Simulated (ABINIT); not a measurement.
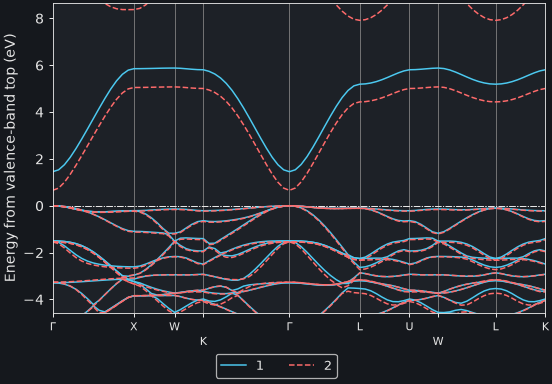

Band structures of fluorite-type HgF$_{2}$, space group Fm-3m, 3 atoms in the primitive cell (cubic a = 5.540 Å), by two methods on the same cell. Each is counted from its own valence-band top.

Question: Which curve is which? The methods: LDA, r2SCAN.

Answer: 1 is r2SCAN; 2 is LDA. r2SCAN gives a gap of 1.46 eV along the path and LDA gives a gap of 0.66 eV along the path.

Settings. r2SCAN: JTH PAW PBE v2.0, no spin polarisation, no spin-orbit coupling, 8×8×8 k mesh, 762 eV cutoff, Fermi-Dirac smearing of 0.05 eV (ABINIT). LDA: JTH PAW LDA v2.0, no spin polarisation, no spin-orbit coupling, 8×8×8 k mesh, 626 eV cutoff, Fermi-Dirac smearing of 0.05 eV (ABINIT 10.8.3 (patched build)).

The cell is at −5 GPa in LDA and −0 GPa in r2SCAN. Spin-orbit coupling is left out, which matters for Hg. LDA, GGA and most meta-GGA functionals understate gaps. r2SCAN: the PAW data sets were made with another functional.

Wall times with 3 atoms in the input: LDA band structure, 34 s; r2SCAN band structure, 2.2 min. They ran on 4 MPI ranks of Intel Xeon Platinum 8488C (Sapphire Rapids). The times give a sense of scale, and aren't a controlled comparison. The hosts were shared with other jobs.
